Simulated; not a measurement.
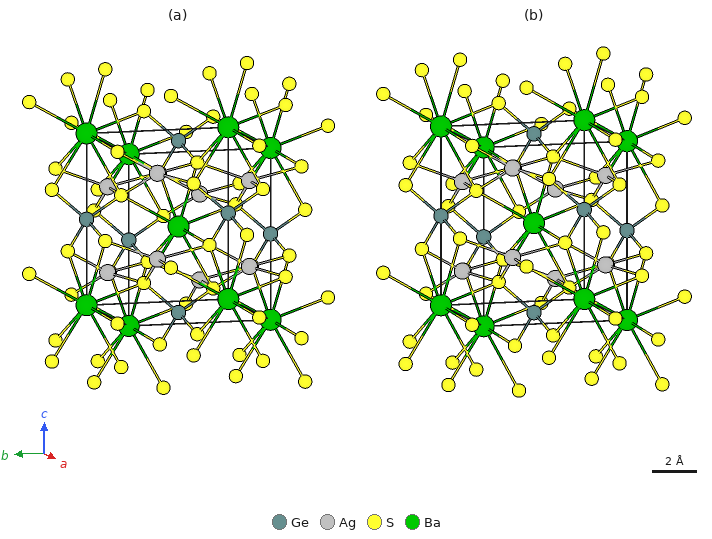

The structure of crystalline BaAg2GeS4 (set up in I-42m) before (left) and after (right) a relaxation, at one scale.

The picture is a ball-and-stick view of the conventional cell (2 times the calculation's cell), seen from a free direction. Lengths and directions refer to the drawn axes.

Method: DFT, PAW plane waves, PBE. (plane-wave cutoff 420 eV; k-point mesh 4 × 4 × 4; occupations gaussian; smearing width 0.0733 eV; no spin polarisation; cell and atoms relaxed; at most 40 steps)

What changed between the two?

Answer. Over 4 accepted moves (5 points after the start) the energy falls by 18.6 meV per atom. The largest force component goes from 0.36 to 0.0051 eV/Å. Pressure: 3.98 GPa at the start and −0.02 GPa at the end. The SCF was repeated once at an unchanged geometry on a basis and grid sized afresh for the cell, which shifted the energy by 0.2 meV per atom at most. The largest moves relative to the cell, 0.014 Å, are those of S atoms. Ag and Ba and Ge stay in place. Cell: a = b 6.772 → 6.847 Å (+1.1 %), c 7.951 → 8.277 Å (+4.1 %). Volume +6.4 %. Near-neighbour distances that change, for instance: Ba–S 3.276 → 3.389 Å, Ge–S 2.189 → 2.246 Å, Ba–S 3.233 → 3.270 Å, Ag–S 2.577 → 2.609 Å. The space group stays I-42m (No. 121).

The run behind this (8 atoms in its input) needed 77 s (wall time) on one thread of Arm Neoverse V1, with a peak memory of 0.48 GiB. Command: `dft run input.yaml --threads 1 --pin off --max-ram 2560MiB --backend cpu --events-out ev --progress --plain --runs-dir out`. The host was shared, so the time is rough. The program was a development build.
